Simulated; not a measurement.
# A series of single points on Ta

System: Ta (1 atom in the cell).
Method: DFT PBE, scalar-relativistic, plane waves, PAW, no spin polarisation.

The 6 runs differ only in the geometry, by a strain of the cell at fixed fractional positions. Against run 4, the strain is εxx = −0.01 η, εxz = η and εzz = −0.01 η. The structure derives from an entry of the Crystallography Open Database.

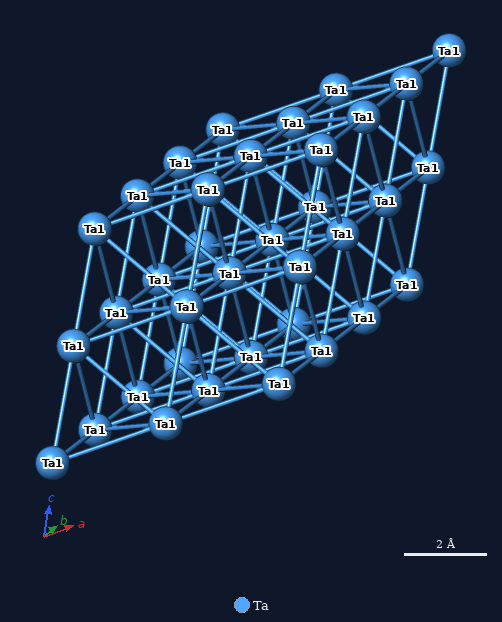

Figure 1. The structure of run 4 (ball-and-stick view of the reduced cell, repeated 2 × 3 × 2, seen slightly off an axis; atoms are numbered from 1 in the order of the input).

## Input of run 4
```yaml
crystal:
  lattice:
    - [0.0131969352, 2.111509634, 2.111509634]
    - [2.1247065692, 0.0, 2.1247065692]
    - [2.111509634, 2.111509634, 0.0131969352]
  atoms:
    - { symbol: Ta, position: [0.0, 0.0, 0.0] }
basis:
  ecutwfc: 420
kpoints:
  mp_grid: { grid: [24, 24, 24] }
hamiltonian:
  xc: pbe
scf:
  occupations: { method: gaussian, width: 0.15 }
output:
  forces: true
  stress: true
  eigenvalues: true
```

Command:
```bash
dft run input.yaml --threads 1 --pin off --max-ram 2560MiB --backend cpu --events-out ev --progress --plain --runs-dir out
```

Lattice vectors (Å) and fractional positions of run 4:
```
   0.013197    2.111510    2.111510
   2.124707    0.000000    2.124707
   2.111510    2.111510    0.013197
Ta  0.000000  0.000000  0.000000
```

Run 5 differs from it as follows:
```diff
-    - [0.0131969352, 2.111509634, 2.111509634]
-    - [2.1247065692, 0.0, 2.1247065692]
-    - [2.111509634, 2.111509634, 0.0131969352]
+    - [0.0158363223, 2.111509634, 2.111509634]
+    - [2.1273459563, 0.0, 2.1273459563]
+    - [2.111509634, 2.111509634, 0.0158363223]
```

## Results, with one run withheld

```csv
run,strain parameter η (%),"free energy per atom, from the lowest run given (meV)",pressure (GPa)
1,−1.6251,1.21,0.06
2,−1.1250,0.16,0.05
3,−0.2500,0.00,0.05
4,0.0000,0.36,0.05
5,0.1250,?,?
6,0.2500,0.88,0.05
```

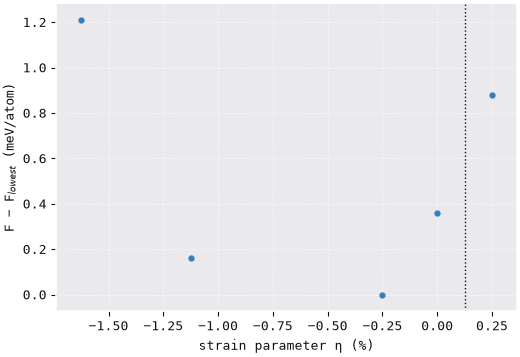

Figure 2. Free energy per atom of the runs given; the dotted line marks run 5.

What should run 5 give?

A cubic polynomial in the coordinate, fitted to the 5 runs given, misses them by at most 0.01 meV per atom. With x = η + 0.5500, it reads F = −0.1849 + 0.20797 x + 1.4041 x² + 0.0033678 x³ (meV per atom). At run 5 it gives 0.60 meV per atom, and the run itself gives 0.60. The fit has its minimum at η = −0.6241 %.

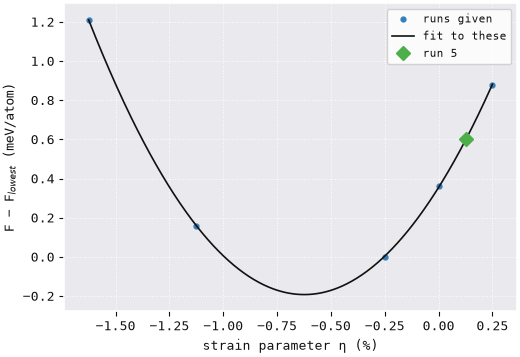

Figure 3. The fit and the withheld run.

## Output, shortened to warnings, some set-up lines, iterations and results (run 5)
```
Basis set: ecut = 420 eV, 339 PW (Γ), exchange–correlation on 40×48×40 points (8 copies of the dense FFT grid, shifted against one another)
Symmetry: 8 space group operations
k-points: 1963 of 13824
Initial density: superposition of atomic densities (neutral atoms: chi_scale 0, normalization atom), corrected by the library's trained network
[...]
SCF iter   1: F=—  HF=-9932.017065 eV  |F-HF|=—  |Δ(HF+E_count)|=         —  Δρ=2.84e-3  dr2=6.37e-4  ethr=1.77e-3  ⟨swp⟩=5.1  Hψ=119679  notcnv=0
SCF iter   2: F=—  HF=-9932.017207 eV  |F-HF|=—  |Δ(HF+E_count)|=   1.42e-4  Δρ=1.84e-3  dr2=2.96e-4  ethr=4.90e-6  ⟨swp⟩=2.6  Hψ=46836  notcnv=0
SCF iter   3: F=—  HF=-9932.017337 eV  |F-HF|=—  |Δ(HF+E_count)|=   1.30e-4  Δρ=4.46e-4  dr2=1.19e-5  ethr=2.28e-6  ⟨swp⟩=2.1  Hψ=27996  notcnv=0
SCF iter   4: F=—  HF=-9932.017332 eV  |F-HF|=—  |Δ(HF+E_count)|=   4.40e-6  Δρ=2.06e-4  dr2=2.29e-6  ethr=9.14e-8  ⟨swp⟩=1.1  Hψ=22652  notcnv=0
SCF iter   5: F=-9932.017332 eV  HF=-9932.017332 eV  |F-HF|=2.42e-8  |Δ(HF+E_count)|=   2.55e-7  Δρ=2.14e-5  dr2=5.31e-8  ethr=1.76e-8  ⟨swp⟩=2.0  Hψ=33246  notcnv=0
SCF iter   6: F=-9932.017332 eV  HF=-9932.017332 eV  |F-HF|=6.41e-9  |Δ(HF+E_count)|=   1.13e-8  Δρ=1.51e-5  dr2=1.40e-8  ethr=4.09e-10  ⟨swp⟩=2.6  Hψ=75889  notcnv=0
SCF 1 converged in 6 iterations: F = -9932.017332 eV  dr2 = 1.40e-8
SCF converged after 6 iterations
Free energy (F): -9932.017332 eV
Harris-Foulkes:  -9932.017332 eV  (|F-HF|=6.41e-9)
Internal energy: -9932.003795 eV  (E = F + TS)
E sigma→0 (E₀):  -9932.010564 eV
Entropy (-TS):   -0.013538 eV (-13.538 meV/atom)
Fermi energy:    18.087364 eV
--- Per-component energies (eV) ---
  E_band       = -115.654752
  E_kinetic    = 364.748006
  E_local      = -572.505005  (includes V_loc(G=0)·N_el)
  E_nonlocal   = 14.159850
  E_hartree    = 196.967796
  E_xc         = -218.039804
  E_vxc        = -203.471796  (∫ρ·V_xc dr)
  E_paw        = -8396.313692  (= ΣΔE_a)
  E_vpaw       = -112.521416  (= ΣTr[D̂ρ^β])
  E_aug_tail   = 0.000160  (compensation charges beyond the density's cutoff)
  E_ewald      = -1321.021107
  E_smearing   = -0.013538  (= −TS)
  E_closure    = -0.000000  (closes the sum)
  Σ components = -9932.017332   (vs F -9932.017332, Δ=0.00e0)
--- Forces (eV/Å), atoms counted from 1 ---
  atom   1  Ta     0.00000000     0.00000000     0.00000000
  max |Σ_I F_I| component: 1.85e-32 eV/Å
--- Stress (GPa, compression-positive) ---
        0.092869       0.000000      -0.896554
        0.000000      -0.027232      -0.000000
       -0.896554      -0.000000       0.092869
  P = ⅓ Tr σ = 0.0528 GPa (0.528 kbar)
```

Notes: Spin–orbit coupling is left out, which matters for Ta.

Time and hardware: 6 timed runs behind this (PBE single point) took 16 to 22 s of wall time each (median 17 s), on one thread of Intel Xeon Platinum 8488C (Sapphire Rapids). The hosts were shared, and the program was a development build.
